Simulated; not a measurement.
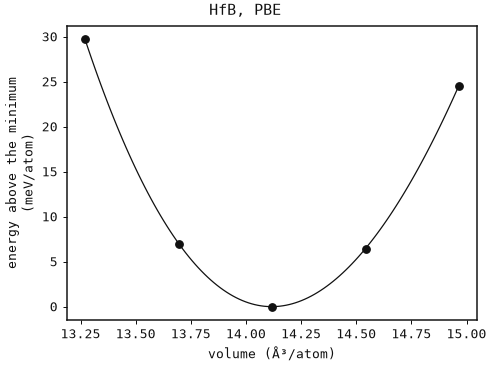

The picture above shows the energy above the minimum against volume for HfB, space group Fm-3m (No. 225).

Structure:
```yaml
crystal:
  lattice:
    - [0.00000, 2.41690, 2.41690]
    - [2.41690, 0.00000, 2.41690]
    - [2.41690, 2.41690, 0.00000]
  atoms:
    - { symbol: Hf, position: [0.50000, 0.50000, 0.50000] }
    - { symbol: B, position: [0.00000, 0.00000, 0.00000] }
```

How it was computed, with an electronic-structure code: third-order Birch-Murnaghan fit to density functional energies at scaled volumes of the given relaxed cell, shape and atoms relaxed at each volume (as far as symmetry leaves them free); energies count from the fitted minimum; plane waves with PAW datasets, Γ-centred k mesh. Level: PBE, no spin polarisation.

- wave cutoff: 420 eV
- k mesh: 16×16×16
- occupations: Gaussian
- smearing width: 0.1 eV

What equilibrium volume and bulk modulus follow from the curve?

Answer. A third-order Birch–Murnaghan fit gives V0 = 14.12 Å³/atom, B0 = 170 GPa and B′ = 3.8.

Is there a gap?

Answer. No, the levels on the k mesh show a metal at every point.

Wall-clock times with 2 atoms in the input, where recorded: PBE cell relaxation, 3.6 s on 4 threads of Arm Neoverse V2; PBE single point (4 runs), 3.2 to 5.3 s each on one thread of virtual AMD Turin (Zen 5). The times give a sense of scale, and aren't a controlled comparison. The hosts were shared, so the times are rough. The program was a development build.
